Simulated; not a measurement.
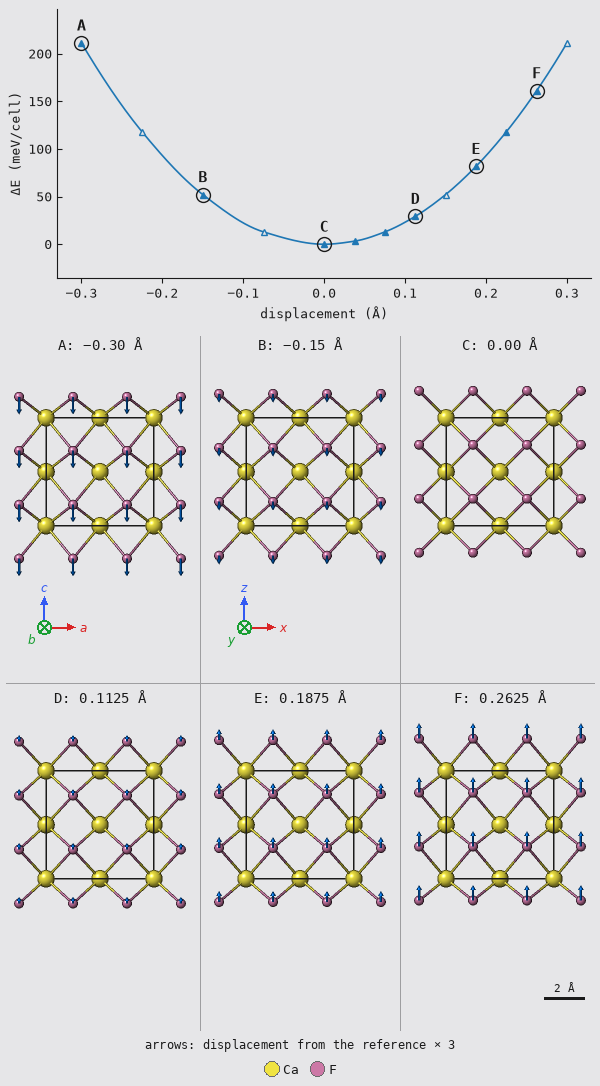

Crystalline CaF2 (Fm-3m): the whole F sublattice is shifted rigidly, along Cartesian [0 0 1], all else fixed. The lettered frames are marked on the plot. Hollow markers are points alike by symmetry, not computed again. The picture is a ball-and-stick view of the conventional cell (4 times the calculation's cell), seen along the b axis. Blue arrows: displacements from the reference. Lengths and directions refer to the drawn axes.

The calculation used DFT r2SCAN, scalar-relativistic, plane waves, PAW. Settings: plane-wave cutoff 500 eV; k-point mesh 8 × 8 × 8; occupations gaussian; smearing width 0.05 eV; no spin polarisation. Energies (free energies at the smearing named) are counted from the cell as listed in its source, which wasn't relaxed.

> What does the scan show?

Of the computed points the lowest is at the displacement 0.00 Å, 0.0 meV/cell. A fit over the points gives a curvature at zero of about 4.6 eV/Å² per cell. The well is symmetric. At the highest point the shortest interatomic distance is 2.21 Å, against 2.37 Å in the reference. The distortion takes the space group from Fm-3m to I4mm.

Run times: 8 of the runs behind this (r2SCAN single point; inputs of 3 atoms) took 2.6 to 8.9 s of wall time each (median 6.9 s), on one thread of Arm Neoverse V2. Launch command: `dft run input.yaml --threads 1 --pin off --max-ram 2560MiB --backend cpu --events-out ev --progress --plain --runs-dir out`. The hosts were shared, and the program was a development build.
